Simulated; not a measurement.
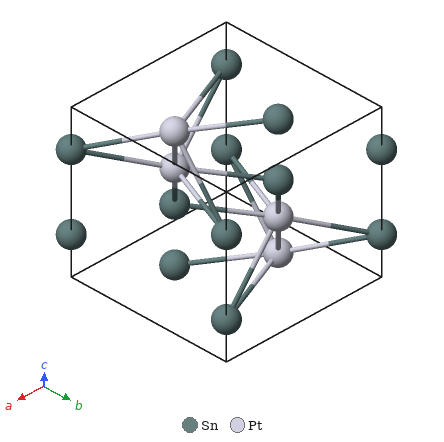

Shown here is a ball-and-stick view of the crystal, taken along [111]. The conventional unit cell is drawn as a box.

Lattice: a = 4.422 Å, b = 4.422 Å, c = 13.190 Å, α = 90.00°, β = 90.00°, γ = 120.00°.

Pairs joined by sticks: Pt–Pt up to 3.12 Å, Pt–Sn up to 3.05 Å (cut-off distances).

Q: What composition does the cell have?

A: Sn3Pt2. The cell holds 6 Sn, 4 Pt, counting shared atoms by their share.

Q: In how many dimensions do the bonds extend?

A: The bonds build a three-dimensional framework.

Origin of the cell: a structure as deposited in the Crystallography Open Database. The structure drawn was relaxed with DFT PBE, scalar-relativistic, plane waves, PAW.

Timing: the PBE cell relaxation behind this (10 atoms in its input) took 5.6 min of wall time on one thread of Arm Neoverse V1, with a peak memory of 1 GiB. The host was shared with other jobs. The program was a development build.
